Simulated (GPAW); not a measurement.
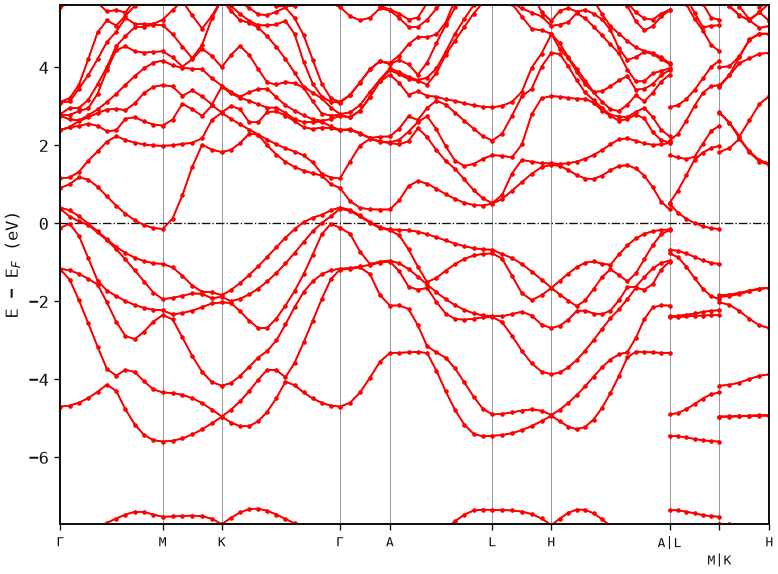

Band structure. Energies are counted from the Fermi level.

**What lattice type does the k path imply?**

A hexagonal (primitive) lattice: the path Γ–M–K–Γ–A–L–H–A|L–M|K–H runs through the special points of its Brillouin zone.

Calculation on SrAl2Si2, space group P-3m1 (No. 164), 5 atoms in the cell; a = 4.190 Å, c = 7.439 Å (hexagonal axes).

GPAW; LDA, the program's PAW data sets (release 1.2.1) made for this functional, spin-orbit coupling, no magnetisation, 5×5×3 k mesh, 600 eV cutoff, Fermi-Dirac smearing of 0.05 eV.

**Metal, semiconductor or insulator?**

A metal: bands cross the Fermi level along this path.

**Which levels at M lie nearest to the Fermi level?**

At M the nearest levels lie 0.14 eV below and 1.99 eV above the Fermi level.

Spin-orbit coupling was added after a scalar SCF, so levels and gaps hold it while energy, forces, pressure and moments don't. This program's spin-orbit splittings come out too wide for heavy elements. The k mesh is thin for a metal, so its Fermi level is uncertain by some hundredths of an eV. The cell is a database's computed one. Bands are joined in order of energy, so crossings between the computed points show as kinks or gaps.

The LDA band structure behind this (5 atoms in its input) took 2.5 min (wall time) on one thread of Arm Neoverse V1. The host was shared with other jobs, which can slow a run.
